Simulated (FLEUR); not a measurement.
**Ir: 5 runs along one coordinate**

System: Ir (1 atom in the cell).
Method: Kohn-Sham DFT of a periodic cell, SCAN, all-electron, no spin polarisation (FLEUR MaX-R8.1 (later development tree)).

The 5 runs differ only in the geometry, by an even scaling of the cell at fixed fractional positions. The structure derives from an entry of the Crystallography Open Database.

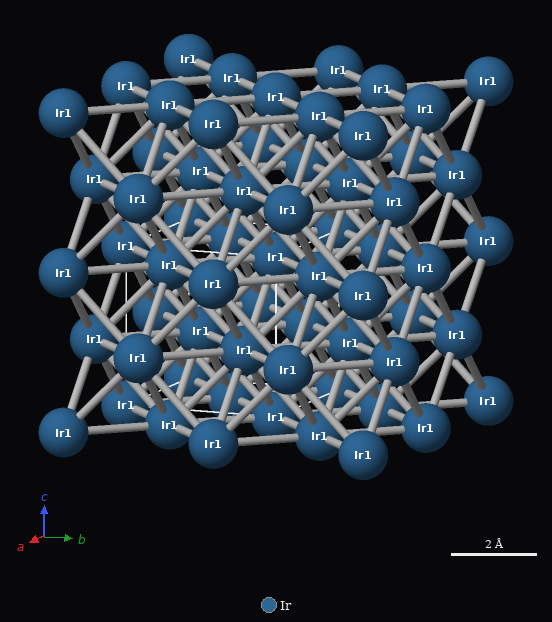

Figure 1. The structure of run 3 (ball-and-stick view of the cell 4 times as large as that of the calculation, set on its symmetry axes, repeated 2 × 2 × 2, seen slightly off an axis; atoms are numbered from 1 in the order of the input).

## Input of run 3
```
<?xml version="1.0" encoding="UTF-8" standalone="no"?>
<fleurInput fleurInputVersion="0.39">
   <comment>
      Ir                                                                                                  
   </comment>
   <calculationSetup>
      <cutoffs Kmax="4.22" Gmax="13.1" GmaxXC="13.1" numbands="0"/>
      <scfLoop itmax="60" minDistance="0.00001" maxIterBroyd="15" imix="Anderson" alpha="0.05" precondParam="0.0" spinf="2.0" sdNocoIR="T"/>
      <coreElectrons ctail="F" frcor="F" kcrel="0" coretail_lmax="0"/>
      <xcFunctional name="LibXC" relativisticCorrections="F">
         <LibXCName exchange="mgga_x_scan" correlation="mgga_c_scan"/>
         <AuxGGA exchange="117" correlation="130"/>
      </xcFunctional>
      <magnetism jspins="1"/>
      <soc l_soc="F" theta="0.0" phi="0.0" spav="F"/>
      <expertModes spex="0" secvar="F"/>
      <geometryOptimization l_f="F" forcealpha="1.0" forcemix="BFGS" epsdisp="0.00001" epsforce="0.00001"/>
      <ldaU l_linMix="F" mixParam="0.05" spinf="1.0"/>
   </calculationSetup>
   <cell>
      <bzIntegration valenceElectrons="31.0" mode="hist" fermiSmearingEnergy="0.00183747">
         <kPointListSelection listName="default-1"/>
         <!-- k-points included here -->
         <xi:include xmlns:xi="http://www.w3.org/2001/XInclude" href="kpts.xml"> </xi:include>
      </bzIntegration>
      <!-- symmetry operations included here -->
      <xi:include xmlns:xi="http://www.w3.org/2001/XInclude" href="sym.xml"> </xi:include>
      <bulkLattice scale="1.0000000000">
         <bravaisMatrix>
            <row-1>    0.0000000000000000     3.6199593642837598     3.6199593642837598</row-1>
            <row-2>    3.6199593642837598     0.0000000000000000     3.6199593642837598</row-2>
            <row-3>    3.6199593642837598     3.6199593642837598     0.0000000000000000</row-3>
         </bravaisMatrix>
      </bulkLattice>
   </cell>
   <atomSpecies>
      <species name="Iridium (Ir)" element="Ir" atomicNumber="77">
         <mtSphere radius="2.32" gridPoints="783" logIncrement="0.017"/>
         <atomicCutoffs lmax="9" lnonsphr="7"/>
         <electronConfig flipSpins="F">
            <coreConfig>(1s1/2) (2s1/2) (2p1/2) (2p3/2) (3s1/2) (3p1/2) (3p3/2) (4s1/2) (3d3/2) (3d5/2) (4p1/2) (4p3/2) (4d3/2) (4d5/2)</coreConfig>
            <valenceConfig>(4f5/2) (4f7/2) (5s1/2) (5p1/2) (5p3/2) (6s1/2) (5d3/2) (5d5/2)</valenceConfig>
            <stateOccupation state="(5d3/2)" spinUp="1.400000" spinDown="1.400000"/>
            <stateOccupation state="(5d5/2)" spinUp="2.100000" spinDown="2.100000"/>
         </electronConfig>
         <energyParameters s="6" p="6" d="5" f="5"/>
         <lo type="SCLO" l="0" n="5" eDeriv="0"/>
         <lo type="SCLO" l="0" n="5" eDeriv="1"/>
         <lo type="SCLO" l="1" n="5" eDeriv="0"/>
         <lo type="SCLO" l="1" n="5" eDeriv="1"/>
         <lo type="SCLO" l="3" n="4" eDeriv="0"/>
         <lo type="SCLO" l="3" n="4" eDeriv="1"/>
         <lo type="SCLO" l="2" n="5" eDeriv="2"/>
      </species>
   </atomSpecies>
   <atomGroups>
      <atomGroup species="Iridium (Ir)">
         <relPos label="                   1">.0000000000 .0000000000 .0000000000</relPos>
         <force calculate="T" relaxXYZ="TTT"/>
      </atomGroup>
   </atomGroups>
   <output dos="F" band="F" slice="F">
      <checks vchk="F" cdinf="F"/>
      <bandDOS minEnergy="-.5*Htr" maxEnergy="0.5*Htr" sigma="0.015" storeEVData="T"/>
      <vacuumDOS vacdos="F" integ="F" star="F" nstars="0" locx1="0.0" locy1="0.0" locx2="0.0" locy2="0.0" nstm="0" tworkf="0.0"/>
      <unfoldingBand unfoldBand="F" supercellX="1" supercellY="1" supercellZ="1"/>
      <plotting iplot="0" polar="F">
         <plot TwoD="T" vec1="  1.0  0.0  0.0" vec2="  0.0  1.0  0.0" vec3="  0.0  0.0  1.0" zero="  0.0  0.0  0.0" file="plot"/>
      </plotting>
      <chargeDensitySlicing numkpt="0" minEigenval="0.0" maxEigenval="0.0" nnne="0" pallst="F"/>
      <specialOutput eonly="F"/>
      <moessbauerParams electricFieldGradient="T" isomerShift="T" coreHyperfine="T" valenceHyperfine="T"/>
      <magneticCircularDichroism mcd="F" energyLo="-10.0" energyUp="0.0"/>
   </output>
  <!-- We include the file relax.xml here to enable relaxations (see documentation) -->
  <xi:include xmlns:xi="http://www.w3.org/2001/XInclude" href="relax.xml"> <xi:fallback/> </xi:include>
</fleurInput>
```

Command:
```bash
inpgen -f crystal.txt -profile fastHighL; fleur_MPI
```

Lattice vectors (Å) and fractional positions of run 3:
```
   0.000000    1.915600    1.915600
   1.915600    0.000000    1.915600
   1.915600    1.915600    0.000000
Ir  0.000000  0.000000  0.000000
```

Run 2 has the same physical settings and fractional positions; its lattice vectors (Å) are:
```
   0.000000    1.889710    1.889710
   1.889710    0.000000    1.889710
   1.889710    1.889710    0.000000
```

## Results, with one run withheld

| run | volume per atom (Å³) | free energy per atom, from the lowest run given (meV) |
| --- | --- | --- |
| 1 | 13.215 | 38.72 |
| 2 | 13.496 | ? |
| 3 | 14.059 | 0.00 |
| 4 | 14.621 | 44.67 |
| 5 | 14.902 | 83.34 |

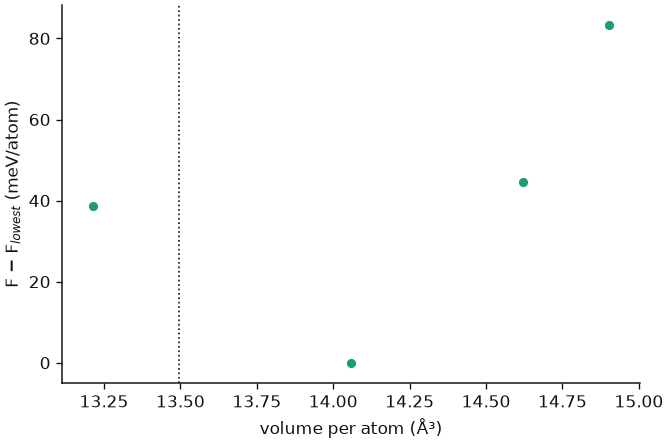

Figure 2. Free energy per atom of the runs given; the dotted line marks run 2.

Estimate the energy of run 2 from the others.

A quadratic polynomial in V^(−2/3) (the Birch–Murnaghan form), fitted to the 4 runs given, misses them by at most 0.31 meV per atom. With x = V^(−2/3) − 0.17074 Å⁻², it reads F = 5.1805 − 6614.6 x + 1.3128e+06 x² (meV per atom). At run 2 it gives 9.90 meV per atom, and the run itself gives 9.39. The fit has its minimum at 13.866 Å³ per atom, where V d²F/dV² gives 405 GPa: the bulk modulus at this level, since symmetry fixes the shape and the positions.

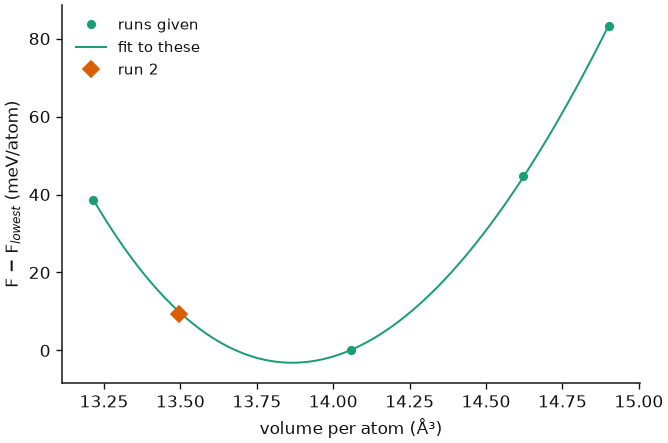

Figure 3. The fit and the withheld run.

## End of the output (run 2)
```
[...]
The functional 'Perdew, Burke & Ernzerhof' is a correlation functional, it belongs to the 'GGA' family and is defined in the reference(s):
[1] J. P. Perdew, K. Burke, and M. Ernzerhof.,  Phys. Rev. Lett. 77, 3865 (1996)
[2] J. P. Perdew, K. Burke, and M. Ernzerhof.,  Phys. Rev. Lett. 78, 1396 (1997)
 Using same functional for VXC and EXC

 Iteration:    13   Distance:       0.00075322 me/bohr^3
The functional 'Hammer, Hansen, and Norskov' is an exchange functional, it belongs to the 'GGA' family and is defined in the reference(s):
[1] B. Hammer, L. B. Hansen, and J. K. Nørskov.,  Phys. Rev. B 59, 7413 (1999)
The functional 'Perdew, Burke & Ernzerhof' is a correlation functional, it belongs to the 'GGA' family and is defined in the reference(s):
[1] J. P. Perdew, K. Burke, and M. Ernzerhof.,  Phys. Rev. Lett. 77, 3865 (1996)
[2] J. P. Perdew, K. Burke, and M. Ernzerhof.,  Phys. Rev. Lett. 78, 1396 (1997)
 Using same functional for VXC and EXC

 Iteration:    14   Distance:       0.00007665 me/bohr^3
The functional 'Hammer, Hansen, and Norskov' is an exchange functional, it belongs to the 'GGA' family and is defined in the reference(s):
[1] B. Hammer, L. B. Hansen, and J. K. Nørskov.,  Phys. Rev. B 59, 7413 (1999)
The functional 'Perdew, Burke & Ernzerhof' is a correlation functional, it belongs to the 'GGA' family and is defined in the reference(s):
[1] J. P. Perdew, K. Burke, and M. Ernzerhof.,  Phys. Rev. Lett. 77, 3865 (1996)
[2] J. P. Perdew, K. Burke, and M. Ernzerhof.,  Phys. Rev. Lett. 78, 1396 (1997)
 Using same functional for VXC and EXC

 Iteration:    15   Distance:       0.00001210 me/bohr^3
The functional 'Hammer, Hansen, and Norskov' is an exchange functional, it belongs to the 'GGA' family and is defined in the reference(s):
[1] B. Hammer, L. B. Hansen, and J. K. Nørskov.,  Phys. Rev. B 59, 7413 (1999)
The functional 'Perdew, Burke & Ernzerhof' is a correlation functional, it belongs to the 'GGA' family and is defined in the reference(s):
[1] J. P. Perdew, K. Burke, and M. Ernzerhof.,  Phys. Rev. Lett. 77, 3865 (1996)
[2] J. P. Perdew, K. Burke, and M. Ernzerhof.,  Phys. Rev. Lett. 78, 1396 (1997)
 Using same functional for VXC and EXC

 Iteration:    16   Distance:       0.00000333 me/bohr^3

 ********************************************************************
 Run finished successfully
 Stop message:
   all done
 ********************************************************************
```

Notes: Spin–orbit coupling is left out, which matters for Ir.

Run times: 5 timed runs behind this (SCAN equation of state) took 13 to 17 s of wall time each (median 14 s), on one thread of Intel Xeon 6975P-C (Granite Rapids). The hosts were shared with other jobs.
